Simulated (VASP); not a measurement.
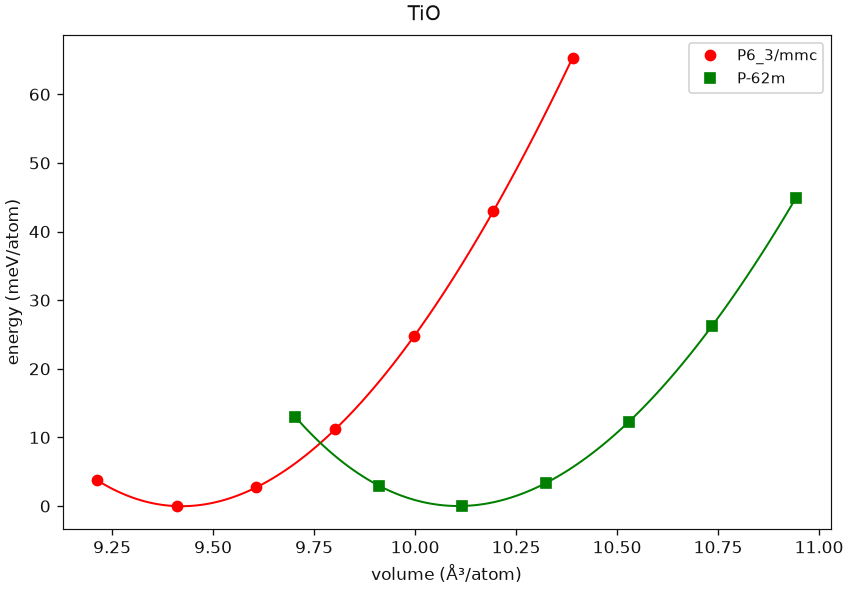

The picture above shows the energy against volume, with one curve for each structure, for TiO. Each energy curve has its own zero, so the curves don't rank the structures.

How it was computed, with VASP 6.6.1: plane-wave DFT, no spin polarisation; energies at scaled volumes of the given cell, shape and fractions fixed, counted from the fit's minimum, third-order Birch-Murnaghan fit. Level: PBEsol.

- occupations: Fermi–Dirac
- smearing width: 0.05 eV
- potentials: VASP PAW PBE potentials, recommended
- wave cutoff: 520 eV

Settings that differ: P6_3/mmc: k mesh 11×11×5; P-62m: k mesh 6×6×9.

### Order the curves by fitted equilibrium volume, smallest first.

P6_3/mmc 9.422, P-62m 10.107 Å³/atom.

### Order the curves by fitted bulk modulus, smallest first.

P-62m 240.1, P6_3/mmc 251.3 GPa.

Keep in mind: the atomic fractions, and in a volume scan the shape, are frozen while scaling, which makes layered, chain and framework solids too stiff.

Run times: 14 timed runs behind this (inputs of 4 to 6 atoms) took 27 s to 4.8 min of wall time each (median 37 s), on 1 to 2 MPI ranks of Intel Xeon Platinum 8259CL (Skylake/Cascade Lake) or Intel Xeon Platinum 8488C (Sapphire Rapids). The hosts were shared with other jobs.
